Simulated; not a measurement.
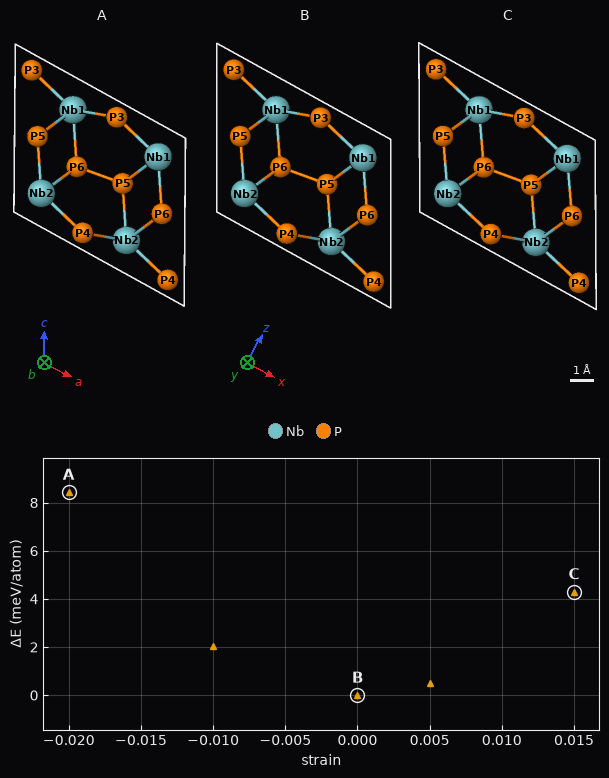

A scan of a crystal of NbP₂ (C2/m): the cell is strained along x alone, with the atoms kept at their fractional coordinates. x, y and z are the Cartesian axes of the input. The lettered frames are marked on the plot. Style: ball-and-stick. Shown: the conventional cell (2 times the calculation's cell), repeated 1 × 1 × 1 with one cell outlined, along the b axis. Lengths and directions refer to the drawn axes.

Computed with DFT PBEsol, scalar-relativistic, plane waves, PAW. Settings: plane-wave cutoff 420 eV; k-point mesh 16 × 16 × 8; occupations gaussian; smearing width 0.15 eV; no spin polarisation. Energies (free energies at the smearing named) are counted from the relaxed crystal.

> Describe the profile.

Of the computed points the lowest is at the strain 0.00, 0.0 meV/atom. At the ends of the scan the energy is 8.4 meV/atom (−0.02) and 4.3 meV/atom (0.015). The curvature at zero strain, (1/V) d²E/dε², is about 410 GPa; it is C₁₁ with clamped ions. The distortion keeps the space group C2/m. At the strain −0.02 the cell of the drawing goes a 8.818 → 8.642 Å, c 7.495 → 7.460 Å, β 118.9° → 118.4°.

The computed points:

```
strain  ΔE (meV/atom)
−0.020            8.4
−0.010            2.1
 0.000            0.0
 0.005            0.5
 0.015            4.3
```

Run times: 5 of the runs behind this (PBEsol single point; inputs of 6 atoms) needed 32 to 74 s of wall time each (median 55 s), on 1 to 2 threads of Arm Neoverse V2. Launch command of the longest: `dft run input.yaml --threads 1 --pin off --max-ram 2560MiB --backend cpu --events-out ev --progress --plain --runs-dir out`. The hosts were shared with other jobs. The program was a development build.
